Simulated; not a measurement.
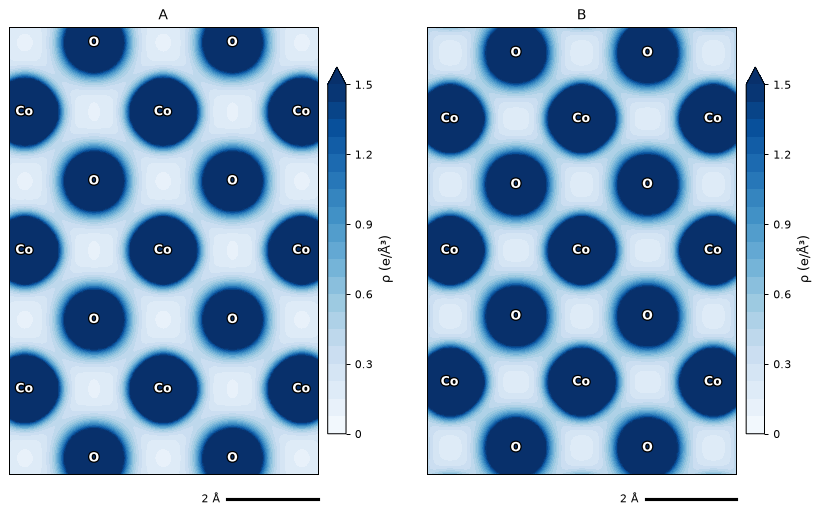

CoO. The valence electron density of two cells that differ in size, on the (011) plane of each (indices in the axes of the calculation cell), at one length scale and on one colour scale; one has 8.7 and the other 10.2 Å³ an atom.

Level of theory: DFT PBE, scalar-relativistic, plane waves, PAW.

The density is the valence pseudo-density of a PAW calculation; it isn't the true density close to the nuclei.

The larger cell:

```
Co O
1.0
     0.00000    2.16582    2.16582
     2.16582    0.00000    2.16582
     2.16582    2.16582    0.00000
Co O
1 1
Direct
  0.00000 0.00000 0.00000
  0.50000 0.50000 0.50000
```

The smaller cell: a = 2.911 Å, b = 2.911 Å, c = 2.911 Å, α = 60.00°, β = 60.00°, γ = 60.00°.

### Which is the denser cell? Describe the effect of the change.

Panel B is the smaller cell, by 14 % in volume. From the larger cell to the smaller, the shortest Co–O contact goes from 2.17 to 2.06 Å, and the density at its midpoint from 0.38 to 0.49 e/Å³; the pressure goes from −9 to 17 GPa; the largest moment (Co) goes from 2.5 to 2.2 μB.

Cost: of two timed runs behind this (PBE single point; inputs of 2 atoms), the shorter took 8.4 s of wall time and the longer 43 s, on one thread of Arm Neoverse V2. The hosts were shared, so the times are rough. The program was a development build.
